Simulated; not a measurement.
```
CELL_PARAMETERS angstrom
5.92502 0.00000 0.00000
-2.96251 5.13122 0.00000
0.00000 0.00000 4.76580
ATOMIC_POSITIONS crystal
Rb 0.33333 0.66667 0.71098
Rb 0.66667 0.33333 0.28902
Pt 0.00000 0.00000 0.00000
F 0.83977 0.16023 0.77722
F 0.83977 0.67954 0.77722
F 0.32046 0.16023 0.77722
F 0.16023 0.83977 0.22278
F 0.16023 0.32046 0.22278
F 0.67954 0.83977 0.22278
```

Space group P-3m1; the calculation finds a residual pressure of about 3 GPa at this fixed cell. The cell comes from a database of computed structures, not from a measurement.

These are results of DFT PBE, scalar-relativistic, plane waves, PAW, not measurements.

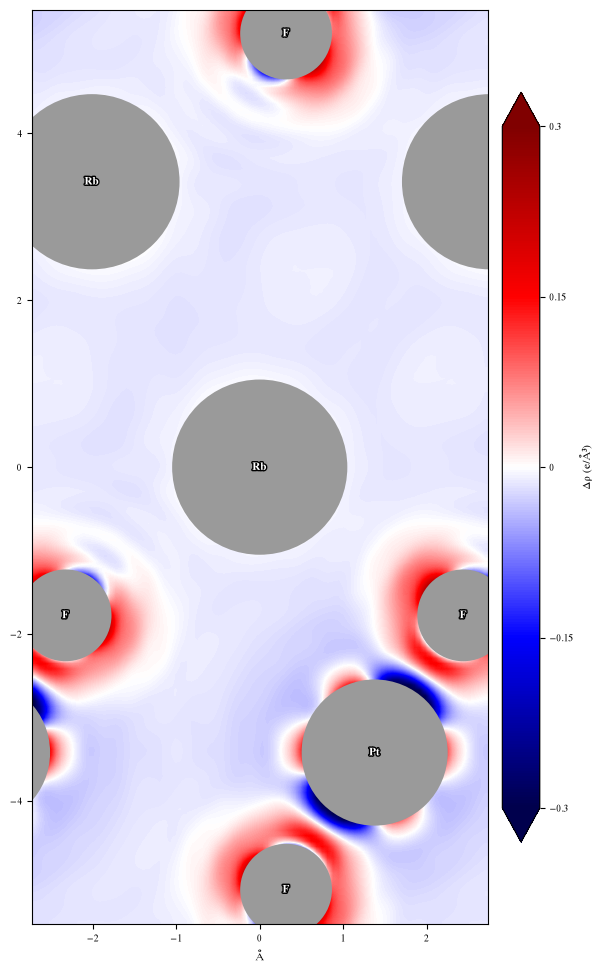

Rb2PtF6. Bonding charge density, ρ(crystal) − Σ ρ(neutral atoms): a map on the (110) plane of the conventional cell, with grey discs over the atomic cores. Cores are masked to 1.0 Å (Rb), 0.9 Å (Pt) and 0.6 Å (F).

The plotted fields are those of the smooth pseudo-waves, so they aren't physical inside the PAW spheres.

Question: Read the map: where is density gained and where lost?

Answer: F–Pt (1.96 Å): Δρ is −0.18 e/Å³ at the midpoint (close to a masked core, so read it with care).
F–Rb (2.93 Å): Δρ is −0.008 e/Å³ at the midpoint, so little or no bond charge builds up halfway.
Over the whole cell, outside the masked cores, the largest gain lies at the edge of the masked core of F, and the largest loss lies at the edge of the masked core of Pt.
The rearranged charge, half the integral of |Δρ|, is about 0.23 e an atom.
Bader charges: Rb +0.91, Pt +1.89 and F −0.62 e.

Cost of the run: 69 s on 1 thread of Arm Neoverse V1 (shared host), peak memory 0.47 GiB.
